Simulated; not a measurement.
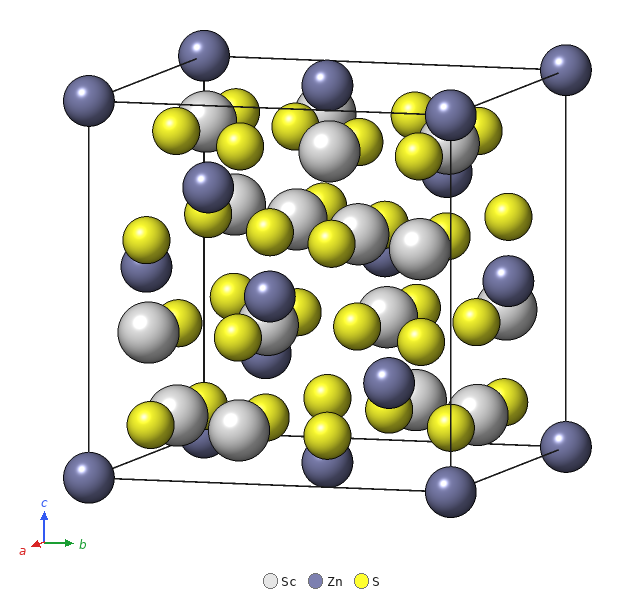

The image is a spheres-only drawing of a crystal, viewed slightly off an axis. The edges of the conventional unit cell are marked.

Edges and angles: a = 10.50 Å, b = 10.50 Å, c = 10.50 Å, α = 90.00°, β = 90.00°, γ = 90.00°.

The composition is Sc₂ZnS₄.

> What are the crystal system and the lattice centring?

Face-centred cubic.

> Name the space group.

Fd-3m (No. 227), with Sc on 16d, Zn on 8a and S on 32e.

> What is the name of this structure type?

Spinel.

The cell started as a structure listed in the Materials Project. Earlier steps of the study may have refined or changed the cell and positions. The program was used for an electronic-structure calculation on it.

Timing: the run behind this (14 atoms in its input) needed 23 s of wall time on one thread of Intel Xeon 6975P-C (Granite Rapids). The host was shared, and the program was a development build.
